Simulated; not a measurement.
Input file:

```
crystal:
  lattice:
    - [4.56486397, 0.0, 0.0]
    - [0.0, 4.56486397, 0.0]
    - [0.0, 0.0, 6.46548408]
  atoms:
    - { symbol: Sn, position: [0.5, 0.5, 0.5] }
    - { symbol: Te, position: [0.0, 0.0, 0.5] }
    - { symbol: Te, position: [0.5, 0.5, 0.0] }
    - { symbol: Pb, position: [0.0, 0.0, 0.0] }
basis:
  ecutwfc: 420
kpoints:
  mp_grid: { grid: [8, 8, 6] }
hamiltonian:
  xc: pbe
scf:
  occupations: { method: gaussian, width: 0.01 }
output:
  forces: true
  stress: true
  eigenvalues: true
  populations: true
  write_density: true
  write_potential: true
  elf: true
  volumetric_format: npy
```

Launched as:

```sh
dft run input.yaml --threads 1 --pin off --max-ram 2560MiB --backend cpu --events-out ev --progress --plain --runs-dir out
```

Below, planes, directions and counts refer to the conventional cell (a = 4.56 Å, b = 4.56 Å, c = 6.47 Å, α = 90.00°, β = 90.00°, γ = 90.00°).

Space group P4/mmm; a structure from a database of computed crystals, not necessarily the ambient phase.

Level of theory: DFT PBE, scalar-relativistic, plane waves, PAW.

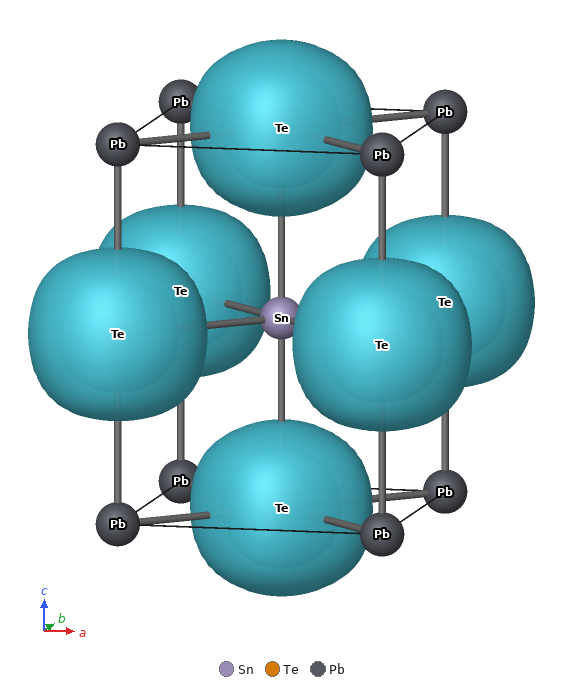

SnTe2Pb. Isosurface of the electron localisation function at 0.55 (cyan), seen slightly off an axis. Core shells and regions of very low density are left out. Sticks mark near contacts.

Question: Describe the localisation domains.

Answer: At this value the surface marks out two regions wrapped around Te (the valence shell of each), counted in one cell of 4 atoms. Regions shared between cells count once.

Values along the shortest contacts:
Sn–Te (3.23 Å): the ELF peaks at about 0.65 in the valence shell of Te, 1.3 Å from its nucleus, and drops to about 0.35 between the two atoms. Te–Pb (3.23 Å): the ELF peaks at about 0.65 in the valence shell of Te, 1.3 Å from its nucleus, and drops to about 0.25 between the two atoms.

Run time: the PBE single point behind this (4 atoms in its input) took 16 s (wall time) on one thread of Intel Xeon Platinum 8488C (Sapphire Rapids). The host was shared with other jobs. The program was a development build.
